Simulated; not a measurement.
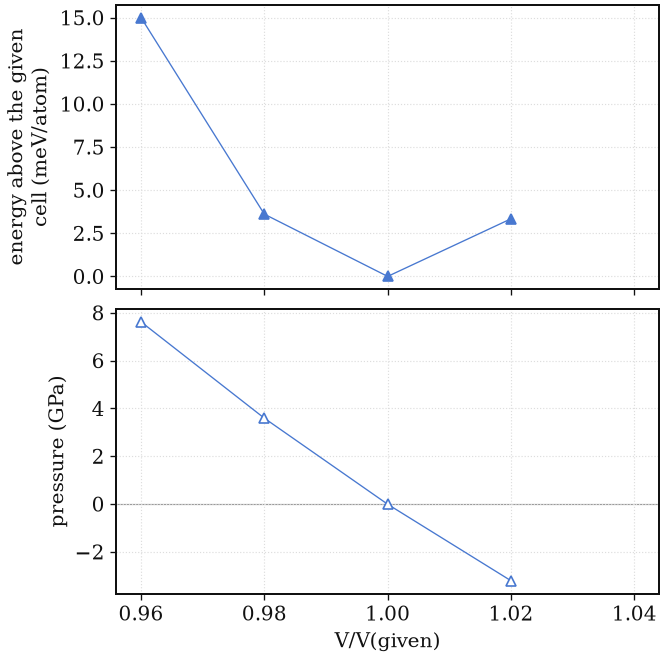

The figure shows the energy above the given cell and pressure against V/V(given) for As₂Ru, space group Pnnm (No. 58).

Starting cell:
```
As Ru
1.0
     5.42066    0.00000    0.00000
     0.00000    6.15903    0.00000
     0.00000    0.00000    2.94848
As Ru
4 2
Direct
  0.16881 0.36519 0.00000
  0.83119 0.63481 0.00000
  0.66881 0.13481 0.50000
  0.33119 0.86519 0.50000
  0.00000 0.00000 0.00000
  0.50000 0.50000 0.50000
```

Method: plane-wave density functional theory, PAW datasets, Gaussian smearing 0.05 eV: equation of state, the given zero-pressure cell scaled in volume with shape and atoms relaxed (as far as symmetry leaves them free). Level: RPBE with D4, no spin polarisation. The state reached is without moments.

```
                setting   value
exact exchange fraction       0
          fraction rule   fixed
     exchange screening   0 1/Å
            wave cutoff  420 eV
                 k mesh   4×4×8
```

V(given) is 16.41 Å³/atom.

The point at V/V(given) 1.04 is left out of the plot. What does the calculation give there?

```tsv
V/V(given)	energy above the given cell (meV/atom)	pressure (GPa)
1.04	12.86	-6.05
```

Limits of the calculation: a gap on the mesh alone may be smaller or close between its points.

Cost: 5 of the runs behind this (inputs of 6 atoms) needed 8.8 to 17 s of wall time each (median 16 s), on 4 threads of Arm Neoverse V1. Launch command: `dft run input.yaml --threads 4 --pin off --max-ram 8192MiB --backend cpu --events-out ev --progress --plain --runs-dir out`. The hosts were shared, so the times are rough. The program was a development build.
